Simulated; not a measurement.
System: Sc₂Al.

Input file:

```
crystal:
  lattice:
    - [4.8508989717, 0.0, 0.0]
    - [-2.4254494858, 4.2010017407, 0.0]
    - [0.0, 0.0, 6.0854513202]
  atoms:
    - { symbol: Sc, position: [0.0, 0.0, 0.0] }
    - { symbol: Sc, position: [0.0, 0.0, 0.5] }
    - { symbol: Sc, position: [0.3333333333, 0.6666666667, 0.75] }
    - { symbol: Sc, position: [0.6666666667, 0.3333333333, 0.25] }
    - { symbol: Al, position: [0.3333333333, 0.6666666667, 0.25] }
    - { symbol: Al, position: [0.6666666667, 0.3333333333, 0.75] }
basis:
  ecutwfc: 420
kpoints:
  mp_grid: { grid: [12, 12, 6] }
hamiltonian:
  xc: pbesol
scf:
  occupations: { method: gaussian, width: 0.15 }
output:
  forces: true
  stress: true
  eigenvalues: true
  write_density: true
  write_potential: true
  elf: true
  volumetric_format: npy
```

Launched as:

```sh
dft run input.yaml --threads 2 --pin off --max-ram 5120MiB --backend cpu --events-out ev --progress --plain --runs-dir out
```

Below, planes, directions and counts refer to the conventional cell (a = 4.85 Å, b = 4.85 Å, c = 6.09 Å, α = 90.00°, β = 90.00°, γ = 120.00°).

Space group P6₃/mmc; a structure from a database of computed crystals, not necessarily the ambient phase.

Theory: DFT PBEsol, scalar-relativistic, plane waves, PAW.

What can the converged valence pseudo-density and electron localisation function tell about the bonding?

Sc–Al (2.80 Å): ρ at the midpoint is about 0.19 e/Å³; the ELF peaks at about 0.60 in the valence shell of Al, 1.1 Å from its nucleus, and is about 0.30 at the midpoint.

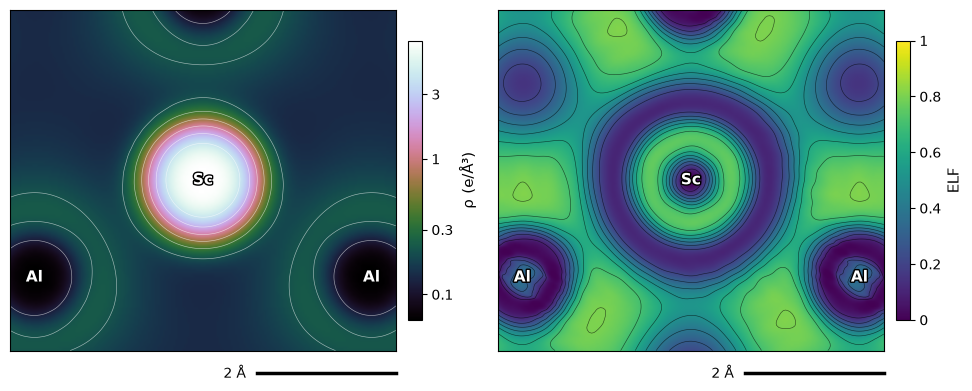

Computed valence pseudo-density and electron localisation function on the (001) plane of the conventional cell, in this order. 

Time and hardware: the PBEsol single point behind this (6 atoms in its input) took 9.6 s of wall time on 2 threads of Arm Neoverse V2, with a peak memory of 0.52 GiB. The host was shared with other jobs. The program was a development build.
